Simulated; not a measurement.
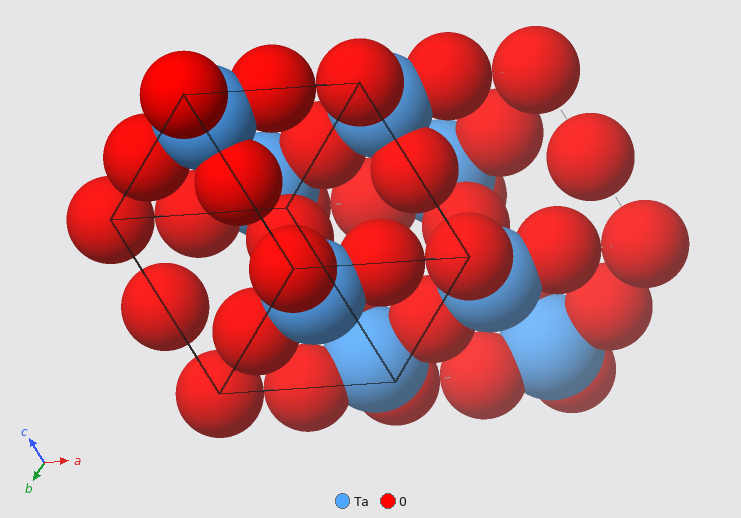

Crystal structure, space-filling style, seen from a general direction. The structure is repeated 2×1×1 times; solid lines mark one simulation cell.

The calculation's input:
```yaml
crystal:
  lattice:
    - [-2.5475662027, 2.5475662027, 4.605235338]
    - [2.5475662027, -2.5475662027, 4.605235338]
    - [2.5475662027, 2.5475662027, -4.605235338]
  atoms:
    - { symbol: Ta, position: [0.198089, 0.198089, 0.0] }
    - { symbol: Ta, position: [0.801911, 0.801911, 0.0] }
    - { symbol: O, position: [0.0, 0.0, 0.0] }
    - { symbol: O, position: [0.5, 0.0, 0.0] }
    - { symbol: O, position: [0.0, 0.5, 0.0] }
    - { symbol: O, position: [0.0, 0.0, 0.5] }
    - { symbol: O, position: [0.5, 0.5, 0.5] }
basis:
  ecutwfc: 500
kpoints:
  mp_grid: { grid: [8, 8, 8] }
hamiltonian:
  xc: r2scan
scf:
  occupations: { method: gaussian, width: 0.02 }
output:
  forces: true
  stress: true
  eigenvalues: true
  populations: true
```
Run as:
```sh
dft run input.yaml --threads 1 --pin off --max-ram 2560MiB --backend cpu --events-out ev --progress --plain --runs-dir out
```

Theory: DFT r2SCAN, scalar-relativistic, plane waves, PAW. Numerical settings: E_cut = 500 eV, Brillouin-zone sampling on an 8×8×8 mesh, Gaussian smearing of 0.02 eV, no spin polarisation.

### Predict the gap.

A semiconductor at this level, with a gap of 2.35 eV on the k-mesh (the true edges may lie between mesh points, so the gap can be somewhat smaller).

### Under what pressure is the structure?

The computed pressure is 19.4 GPa (compressed: it would expand). The stress isn't hydrostatic: its largest component is 21.4 GPa in size.

Origin of the cell: a structure listed in the Materials Project. The cell was then strained or its atoms displaced on purpose. A calculation with the program used it as input.

At this level of theory the cell isn't at rest (compressed, at 19 GPa), so its distances can differ from those at equilibrium, the more so the softer the solid.

Run time: the r2SCAN single point behind this (7 atoms in its input) needed 28 s on one thread of Intel Xeon Platinum 8488C (Sapphire Rapids), with a peak memory of 0.92 GiB. The host was shared, so the time is rough. The program was a development build.
